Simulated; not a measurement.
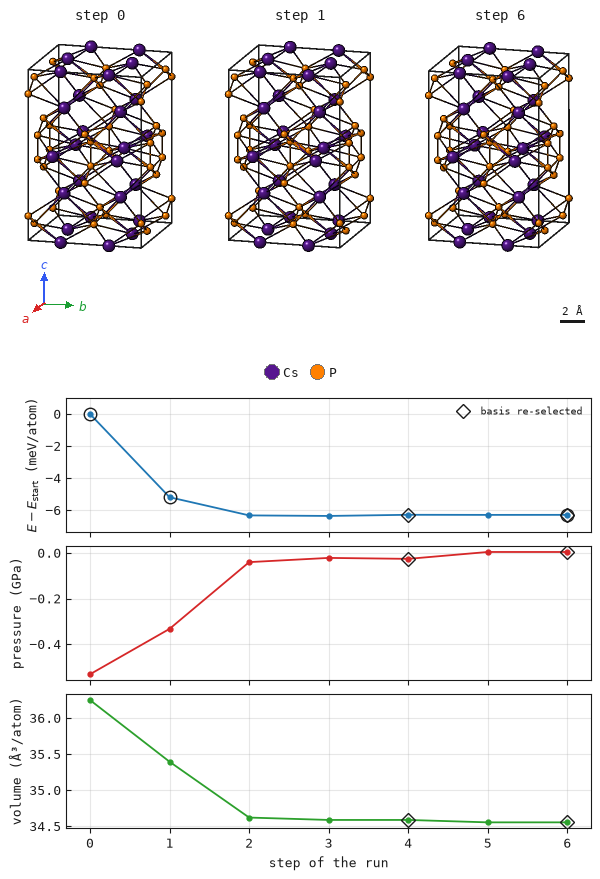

Frames of a relaxation of crystalline Cs$_{2}$P$_{3}$ (built on the database structure type), marked on the history of the run. Style: ball-and-stick. Shown: the conventional cell (4 times the calculation's cell), slightly off an axis. Lengths and directions refer to the drawn axes.

These are results of an electronic-structure code, DFT, PBEsol, plane waves, PAW, not measurements. Settings: plane-wave cutoff 420 eV; k-point mesh 4 × 4 × 4; occupations fermi dirac; smearing width 0.03 eV; no spin polarisation; cell and atoms relaxed; force threshold 0.01 eV/Å; at most 120 steps.

Question: Describe the path.

Answer: After 4 accepted moves (6 points after the start) the energy has fallen by 6.3 meV per atom. The largest force component goes from 0.19 to 0.0073 eV/Å. Pressure: −0.53 GPa at the start and 0.00 GPa at the end. The SCF was repeated twice at an unchanged geometry on a basis and grid sized afresh for the cell, which shifted the energy by 0.1 meV per atom at most. The largest moves relative to the cell, 0.038 Å, are those of Cs atoms. By element the largest moves are Cs 0.038 Å, P 0.033 Å. The drawn cell changes as follows: a 9.470 → 9.346 Å (−1.3 %), b 10.117 → 9.873 Å (−2.4 %), c 15.134 → 14.979 Å (−1.0 %); the volume changes by −4.7 %. Some distances before and after: Cs–P 3.601 → 3.519 Å, Cs–P 3.827 → 3.748 Å, Cs–P 3.742 → 3.666 Å, Cs–P 3.759 → 3.700 Å. The space group stays Fmmm (No. 69). The run took 120 s on 4 threads of Intel(R) Xeon(R) Processor @ 2.50GHz (Skylake/Cascade Lake), on a shared host, peak memory 0.98 GiB. Energy changes below include the shifts from bases selected anew. From step 0 to 1: Cs atoms move most (0.04 Å), volume −2.4 %, energy −5.2 meV per atom. From step 1 to 6: P atoms move most (0.02 Å), volume −2.4 %, energy −1.1 meV per atom.

```tsv
step	E − E(0), meV/atom	largest force component, eV/Å	pressure, GPa	volume, Å³/atom	note
0	0.00	0.1902	-0.53	36.250	
1	-5.19	0.0531	-0.33	35.395	
2	-6.32	0.0198	-0.04	34.621	
3	-6.36	0.0086	-0.02	34.588	
4	-6.29	0.0085	-0.03	34.588	same geometry, new basis
5	-6.29	0.0073	0.00	34.555	
6	-6.29	0.0073	0.00	34.555	same geometry, new basis
```
